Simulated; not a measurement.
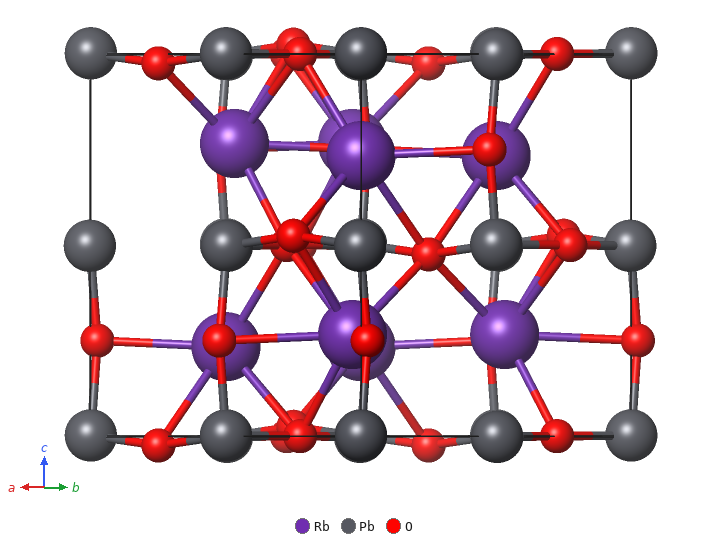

An orthographic ball-and-stick view of the structure, along [110]. The lines enclose the conventional unit cell; boundary atoms appear with their images.

The cell measures a = 8.764 Å, b = 8.764 Å, c = 8.764 Å, α = 90.00°, β = 90.00°, γ = 90.00°.

Bonds are drawn for O–Pb up to 2.76 Å, O–Rb up to 3.72 Å (cut-off distances).

The composition is Rb₂Pb₂O₃.

Question: Identify the Bravais lattice.

Answer: Body-centred cubic.

Question: What is the coordination of O?

Answer: Four Rb and two Pb in a distorted octahedral arrangement (about 3.0 to 3.1 Å to Rb, 2.2 Å to Pb).

Question: To which atoms is each Pb bonded?

Answer: Three O in a trigonal pyramidal arrangement at about 2.2 Å.

Question: Describe the bonded network.

Answer: The bonds build a three-dimensional framework.

The structure comes from a structure listed in the Materials Project. Earlier steps of the study may have refined or changed the cell and positions. It was run through an electronic-structure code as a DFT input.

Timing: the run behind this (14 atoms in its input) needed 26 s of wall time on one thread of Intel Xeon 6975P-C (Granite Rapids). The host was shared, so the time is rough. The program was a development build.
